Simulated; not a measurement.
System: substitution (removed Ga, added Zn) in AlGa₃N₄.

Starting cell:
```
CELL_PARAMETERS angstrom
4.46760 0.00000 0.00000
0.00000 4.46760 0.00000
0.00000 0.00000 4.46760
ATOMIC_POSITIONS crystal
Al 0.00000 0.00000 0.00000
Ga 0.50000 0.50000 0.00000
Ga 0.50000 0.00000 0.50000
Ga 0.00000 0.50000 0.50000
N 0.75500 0.75500 0.24500
N 0.75500 0.24500 0.75500
N 0.24500 0.75500 0.75500
N 0.24500 0.24500 0.24500
```

Method: charge states of a point defect in a periodic supercell, each relaxed, energies over the elements' standard states with the Fermi level at the host's valence band top, point-charge and potential alignment terms added, no band filling term, levels over that top; plane waves with PAW datasets; energies extrapolated to zero smearing. Level: PBEsol, allowed.

host atoms in supercell 32; wave cutoff 420 eV; k mesh 2×2×2; occupations Gaussian; smearing width 0.01 eV; k shift (0.5, 0.5, 0.5) (mesh steps); start displacement 0 Å; defect kind substitution; removed element Ga; added element Zn; defect place (0.5, 0.5, 0) (fraction of the host cell vector); host gap 2.29 eV; static dielectric xx yy zz (9.92, 9.92, 9.92).

What does the calculation give for the formation energy of each charge state against the Fermi level?

The stable charge changes at 0.32 eV (0/−1) above the valence band top. Of the charges run, the lowest is 0 at the valence band top, −1 at mid-gap and −1 at the conduction band bottom, 2.29 eV higher. With the Fermi level at mid-gap the formation energy is 1.8 eV against the elements' standard states.

```tsv
charge	formation energy with the Fermi level at the valence band top (eV)
+1	3.08
0	2.65
-1	2.97
```

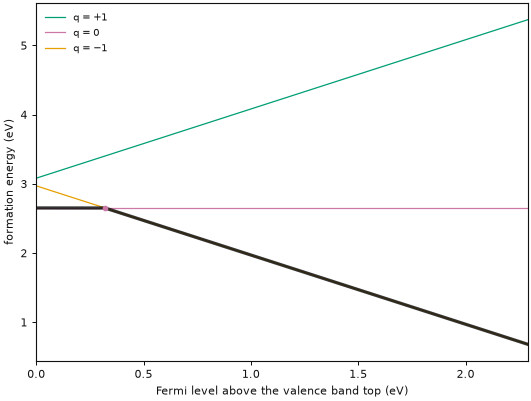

The thick line follows the lowest charge state; the axis spans the host's computed gap.

Caveats: charged cell in a neutralising background; coarse k mesh; narrow smearing for a metal; potential alignment in doubt; small supercell; symmetry that the supercell leaves at the site kept.

Wall time of the runs with 32 atoms in the input: PBEsol single point, 6.8 s on 4 threads of Arm Neoverse V1; PBEsol relaxation (3 runs), 20 to 41 s each on 4 threads of virtual AMD Turin (Zen 5). Launch command: `dft run input.yaml --threads 4 --pin off --max-ram 10240MiB --backend cpu --events-out ev --progress --plain --runs-dir out`. Each time covers all that its run computed. The machines were shared, and the program was a development build.
